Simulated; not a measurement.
Structure data:

```
CELL_PARAMETERS angstrom
3.57148 0.00000 0.00000
0.00000 3.57148 0.00000
0.00000 0.00000 3.57148
ATOMIC_POSITIONS crystal
C 0.00000 0.00000 0.00000
C 0.75000 0.25000 0.75000
C 0.00000 0.50000 0.50000
C 0.75000 0.75000 0.25000
C 0.50000 0.00000 0.50000
C 0.25000 0.25000 0.25000
C 0.50000 0.50000 0.00000
C 0.25000 0.75000 0.75000
```

Q: What would you see if this were drawn?

A: The element is carbon. It belongs to space group Fd-3m (No. 227) and has a face-centred cubic lattice. The structure type is diamond. The cell holds eight atoms. About every C there are four C in a tetrahedral arrangement at 1.55 Å. The bonds build a three-dimensional framework.

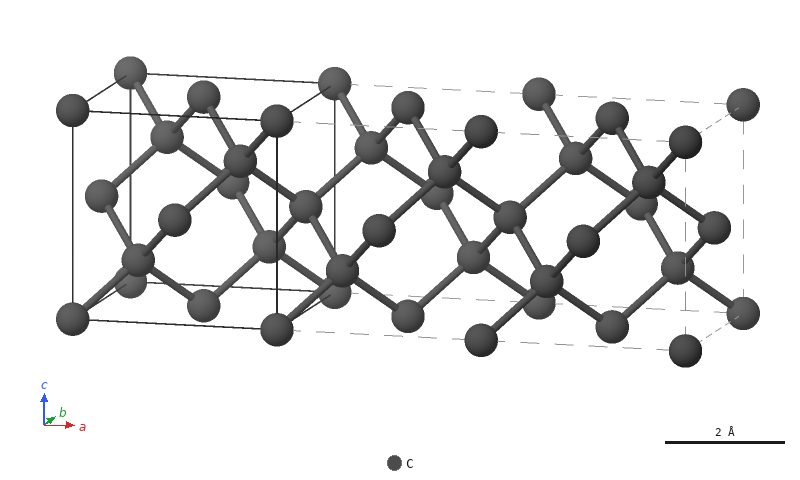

View slightly off an axis, drawn as a ball-and-stick model. One conventional unit cell is drawn solid; the view covers 3×1×1 cells.

The initial geometry was a structure as deposited in the Crystallography Open Database. Earlier steps of the study may have refined or changed the cell and positions. It went into a calculation with the program.

Run time: the PBE phonon run behind this took 66 s of wall time on 2 threads of Intel Xeon at 2.5 GHz (Skylake/Cascade Lake), with a peak memory of 0.59 GiB. Command: `dft run input.yaml --threads 2 --pin off --max-ram 5120MiB --backend cpu --events-out ev --progress --plain --runs-dir out`. The host was shared, and the program was a development build.
